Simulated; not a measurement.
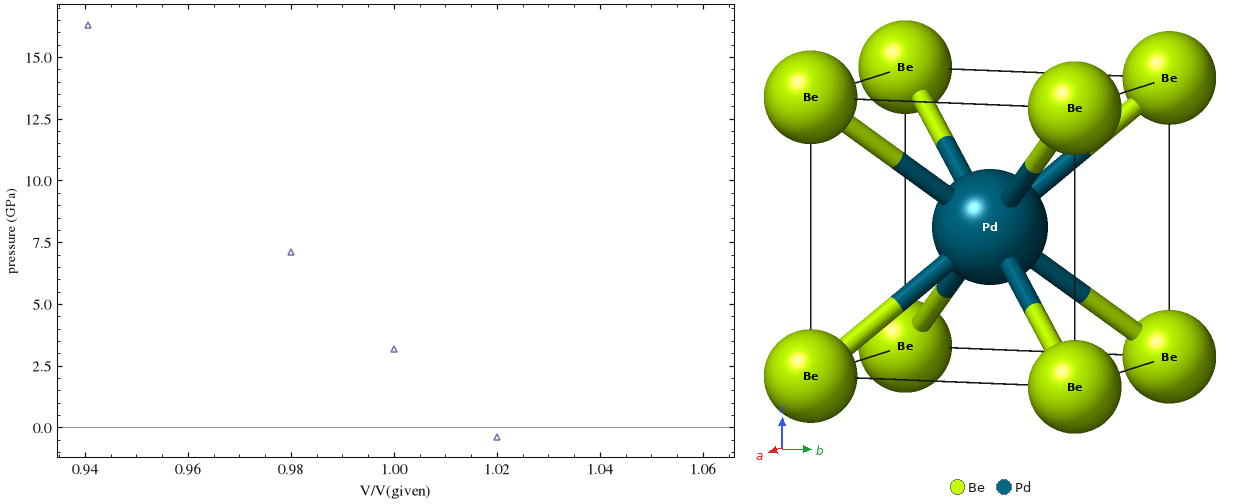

The plot gives the computed pressure against V/V(given) for BePd, space group Pm-3m (No. 221). The conventional cell is drawn beside the plot.

Cell as given: a = 2.813 Å, b = 2.813 Å, c = 2.813 Å, α = 90.00°, β = 90.00°, γ = 90.00°; 2 atoms.

Calculation: periodic Kohn-Sham DFT of a crystal at fixed atoms, scaled to the stated factor times the given cell; pressure positive in compression. Level: PBE.

method frozen-core PAW; relativity scalar; k mesh 12×12×12; occupations Fermi–Dirac; smearing width 0.08 eV; wave cutoff 420 eV; PAW set soft_2.

V(given) is 11.13 Å³/atom.

The point at V/V(given) 1.060 is left out of the plot. What does the calculation give there?

```tsv
V/V(given)	pressure (GPa)
1.060	-6.4
```

Cost: 5 timed runs behind this (inputs of 2 atoms) needed 2.8 to 14 s of wall time each (median 2.8 s), on one thread (processor not recorded). The program was a development build.
